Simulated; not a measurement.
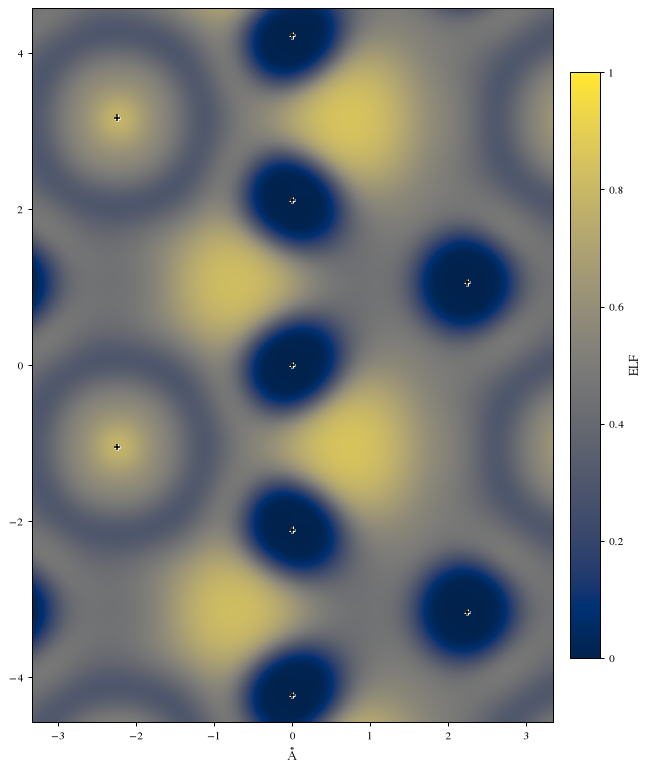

The electron localisation function on a plane through atoms (crosses mark nuclei in the plane).

Computed with an electronic-structure code, DFT r2SCAN, scalar-relativistic, plane waves, PAW.

Candidates:
A. GaP, a = 5.42 Å, b = 5.43 Å, c = 5.53 Å, α = 90.78°, β = 90.43°, γ = 93.56°. Space group P1; changed on purpose from its base cell (all atoms moved at random (sigma 0.06 A a component), cell strained at random (sigma 0.03)); not relaxed (largest force 2.0 eV/Å).
B. Be₅Au, a = 5.97 Å, b = 5.97 Å, c = 5.97 Å, α = 90.00°, β = 90.00°, γ = 90.00°. Space group F-43m; computed pressure about 10 GPa in this cell; computed without spin polarisation.

### Which system is this?

Candidate B: Be₅Au on the (110) plane of the conventional cell, which holds Be and Au. Be–Be (2.12 Å): the ELF peaks at about 0.65 between the atoms. Be–Au (2.48 Å): the ELF is about 0.35 at the midpoint.

Timing: of two timed runs behind this (inputs of 6 to 8 atoms), the shorter needed 43 s of wall time and the longer 89 s, on 1 to 2 threads of Arm Neoverse V1 or Arm Neoverse V2. For example: r2SCAN single point, 89 s on 2 threads. The hosts were shared, and the program was a development build.
